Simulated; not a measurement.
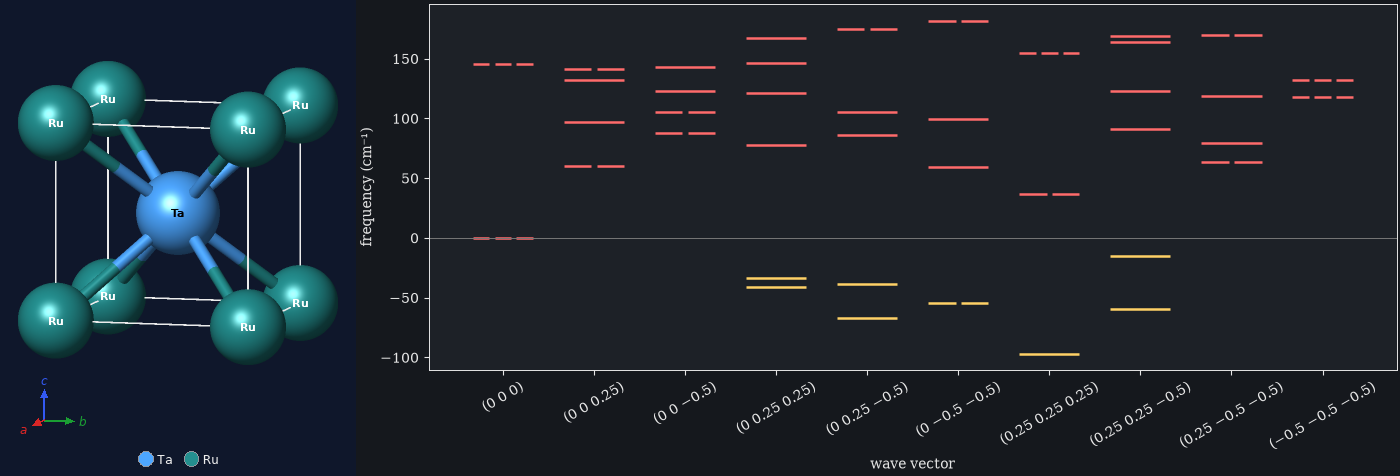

The picture above shows the phonon frequencies at several wave vectors (in fractions of the reciprocal vectors of the given cell) for TaRu, space group Pm-3m (No. 221). Imaginary frequencies are drawn as negative. The cell is drawn beside the plot.

Starting cell:
```yaml
crystal:
  lattice:
    - [3.14206, 0.00000, 0.00000]
    - [0.00000, 3.14206, 0.00000]
    - [0.00000, 0.00000, 3.14206]
  atoms:
    - { symbol: Ta, position: [0.50000, 0.50000, 0.50000] }
    - { symbol: Ru, position: [0.00000, 0.00000, 0.00000] }
```

How it was computed, with an electronic-structure code: harmonic phonon frequencies at the irreducible points of a q mesh with atoms at rest in the given cell, q in fractions of the reciprocal cell vectors, no long-range term at q = 0, imaginary frequencies are negative, the first points where there are many; plane waves with PAW datasets. Level: PBEsol, no spin polarisation.

wave cutoff 420 eV; k mesh 16×16×16; occupations Fermi–Dirac; smearing width 0.15 eV; pressure 0 GPa; phonon method linear response; q mesh 4×4×4.

Question: Is the structure dynamically stable by these modes?

Answer: Imaginary modes appear at (0 0.25 0.25), (0 0.25 −0.5), (0 −0.5 −0.5), (0.25 0.25 0.25) and (0.25 0.25 −0.5), the softest at 96.8i cm⁻¹, so the structure is dynamically unstable.

Question: What is the highest frequency?

Answer: The highest mode among the wave vectors computed lies at 181.9 cm⁻¹, at (0 −0.5 −0.5).

Keep in mind: metal sensitive to the k mesh; vibrations at or below zero.

Time and hardware: a run of the PBEsol phonon calculation behind this took 18 min of wall time on 2 threads of Intel Xeon Platinum 8375C (Ice Lake), with a peak memory of 3.4 GiB. Command: `dft run input.yaml --threads 2 --pin off --max-ram 6144MiB --backend cpu --events-out ev --progress --plain --runs-dir out`. The host was shared with other jobs. The program was a development build.
